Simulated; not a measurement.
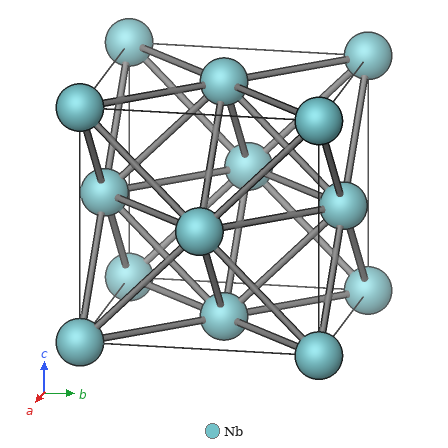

System: Nb, space group Fm-3m (No. 225). The picture shows the conventional cell.

The given structure:
```xyz
1
Lattice="0.0000 2.1064 2.1064 2.1064 0.0000 2.1064 2.1064 2.1064 0.0000" Properties=species:S:1:pos:R:3 pbc="T T T"
Nb    0.0000    0.0000    0.0000
```

Input of one of the runs behind the figure:
```
crystal:
  lattice:
    - [0.0, 2.0851442535, 2.0851442535]
    - [2.0851442535, 0.0, 2.0851442535]
    - [2.0851442535, 2.0851442535, 0.0]
  atoms:
    - { symbol: Nb, position: [0.0, 0.0, 0.0] }
basis:
  ecutwfc: 500
kpoints:
  mp_grid: { grid: [18, 18, 18] }
hamiltonian:
  xc: r2scan
scf:
  occupations: { method: gaussian, width: 0.1 }
output:
  forces: true
  stress: true
  eigenvalues: true
```

Command:
```bash
dft run input.yaml --threads 1 --pin off --max-ram 2560MiB --backend cpu --events-out ev --progress --plain --runs-dir out
```

Method: third-order Birch-Murnaghan fit to density functional energies at scaled volumes of the given relaxed cell, shape and atoms relaxed at each volume (as far as symmetry leaves them free); energies count from the fitted minimum; plane waves with PAW datasets, Γ-centred k mesh. Level: r2SCAN, no spin polarisation.

```
       setting     value
   wave cutoff    500 eV
        k mesh  18×18×18
   occupations  Gaussian
smearing width    0.1 eV
```

Describe the result: the energy above the minimum and pressure against volume. The volume takes the values 16.449, 17.010, 17.571, 18.132, 18.692, 19.253, 19.814, 20.562 Å³/atom.

A third-order Birch–Murnaghan fit gives V0 = 18.69 Å³/atom, B0 = 169 GPa and B′ = 3.4. The energy above the minimum is 171.1 meV/atom at volume 16.449 Å³/atom and 85.8 meV/atom at 20.562 Å³/atom; the lowest computed point is at volume 18.692 Å³/atom (0.0 meV/atom), in a single well. The pressure falls from 26.80 GPa at volume 16.449 Å³/atom to −13.59 GPa at 20.562 Å³/atom, and changes sign near 18.69 Å³/atom. The solid is metallic at every point.

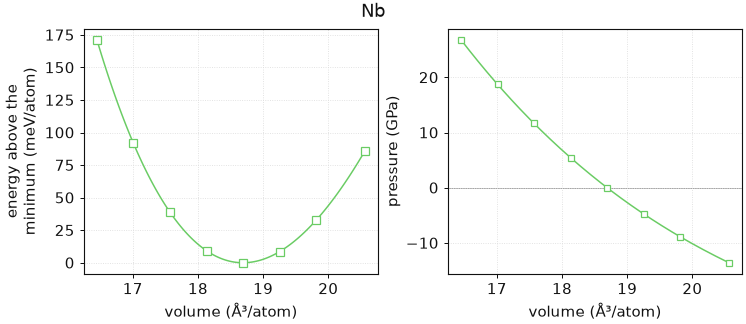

Wall times, where recorded: r2SCAN single point (7 runs), 5 to 6.6 s each; r2SCAN cell relaxation, 30 s. They ran on one thread of Arm Neoverse V1. The times give a sense of scale, and aren't a controlled comparison. The hosts were shared, so the times are rough. The program was a development build.
